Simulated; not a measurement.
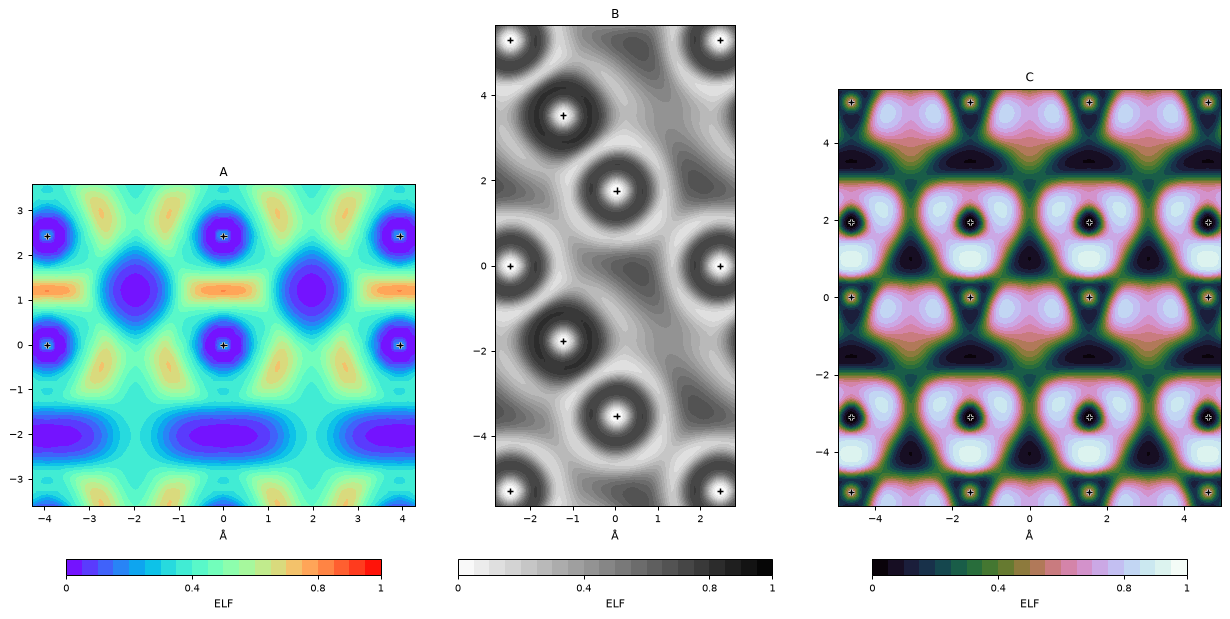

The ELF of 3 systems, each on a plane through atoms (crosses mark nuclei in the plane).

All numbers below come from DFT r2SCAN, scalar-relativistic, plane waves, PAW.

System 1: SiC, the (010) plane of the calculation cell. Space group P6₃mc; not relaxed (largest force 0.8 eV/Å).

```cif
data_structure
_symmetry_space_group_name_H-M 'P 1'
_symmetry_Int_Tables_number 1
_cell_length_a 3.0760
_cell_length_b 3.0760
_cell_length_c 10.0960
_cell_angle_alpha 90.000
_cell_angle_beta 90.000
_cell_angle_gamma 60.000
_cell_volume 82.73
loop_
_atom_site_label
_atom_site_type_symbol
_atom_site_fract_x
_atom_site_fract_y
_atom_site_fract_z
_atom_site_occupancy
Si1 Si 0.33333 0.33333 0.00000 1
Si2 Si 0.33333 0.33333 0.50000 1
Si3 Si 0.66667 0.66667 0.25000 1
Si4 Si 0.66667 0.66667 0.75000 1
C1 C 0.33333 0.33333 0.19250 1
C2 C 0.33333 0.33333 0.69250 1
C3 C 0.66667 0.66667 0.44250 1
C4 C 0.66667 0.66667 0.94250 1
```

System 2: Ge, the (100) plane of the conventional cell. Space group P6₃/mmc; a structure from a database of computed crystals, not necessarily the ambient phase; changed on purpose from its base cell (equal strain along all axes, cell held, atoms relaxed: -1.5 %); computed pressure about 4 GPa in this cell.

```cif
data_structure
_symmetry_space_group_name_H-M 'P 1'
_symmetry_Int_Tables_number 1
_cell_length_a 3.9357
_cell_length_b 3.9357
_cell_length_c 6.5037
_cell_angle_alpha 90.000
_cell_angle_beta 90.000
_cell_angle_gamma 120.000
_cell_volume 87.24
loop_
_atom_site_label
_atom_site_type_symbol
_atom_site_fract_x
_atom_site_fract_y
_atom_site_fract_z
_atom_site_occupancy
Ge1 Ge 0.66667 0.33333 0.06309 1
Ge2 Ge 0.33333 0.66667 0.56309 1
Ge3 Ge 0.66667 0.33333 0.43691 1
Ge4 Ge 0.33333 0.66667 0.93691 1
```

System 3: Ta₂N, the (101) plane of the calculation cell. Space group P-31m; a cell that goes back to a database of computed crystals (as listed there, or changed since), not necessarily the ambient phase.

Which map belongs to which system?

Answer. Panel A is system 2, Ge: the plane holds Ge. Ge–Ge (2.43 Å): the ELF peaks at about 0.80 between the atoms, as expected for localised, covalent bonding. Panel B is system 3, Ta₂N: the plane holds Ta and N. Ta–N (2.16 Å): the ELF peaks at about 0.80 in the valence shell of N, 0.6 Å from its nucleus, and drops to about 0.15 between the two atoms; no shared electron pair shows on this line. Panel C is system 1, SiC: the plane holds Si and C. Si–C (1.94 Å): the ELF peaks at about 0.95 between the atoms: a shared electron pair.

Wall time of the runs: r2SCAN relaxation (4 atoms), 1.9 min on one thread; r2SCAN single point (2 runs, 8 to 18 atoms), 12 s to 4.5 min each on 2 threads. They ran on Intel Xeon at 2.5 GHz (Skylake/Cascade Lake). Launch command of the longest: `dft run input.yaml --threads 2 --pin off --max-ram 5120MiB --backend cpu --events-out ev --progress --plain --runs-dir out`. This isn't a like-for-like benchmark. The hosts were shared, and the program was a development build.
